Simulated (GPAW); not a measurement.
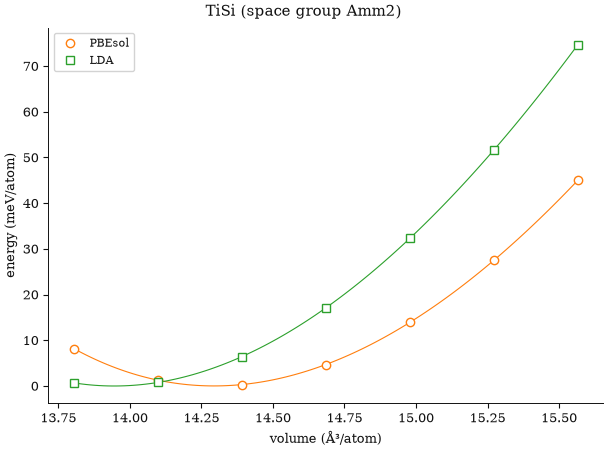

Figure. Energy against volume, with one curve for each functional, for TiSi (space group Amm2).

Settings that differ: PBEsol: k mesh 7×10×10, potentials PAW-data-sets-made-by gpaw-setup-for-the-functional; LDA: k mesh 6×8×8, potentials GPAW-PAW-data-sets-(gpaw-data-1.2.1).

The fitted equilibrium volumes, smallest first, are LDA 13.945, PBEsol 14.294 Å³/atom. The fitted bulk moduli, smallest first, are PBEsol 147.1, LDA 151.7 GPa.

Method: PAW DFT in plane waves, on a grid or in atomic orbitals, no spin polarisation; energies at scaled volumes of the given cell, shape and fractions fixed, counted from the fit's minimum, third-order Birch-Murnaghan fit (GPAW 26.7.0). All runs: no spin polarisation.

- occupations: Fermi–Dirac
- smearing width: 0.05 eV
- wave cutoff: 600 eV

Note: the atomic fractions, and in a volume scan the shape, are frozen while scaling, which makes layered, chain and framework solids too stiff.

Wall-clock times with 2 atoms in the input: LDA equation of state, 2.3 min; PBEsol equation of state, 3.5 min. They ran on one thread of Arm Neoverse V2. The times give a sense of scale, and aren't a controlled comparison. The hosts were shared, so the times are rough.
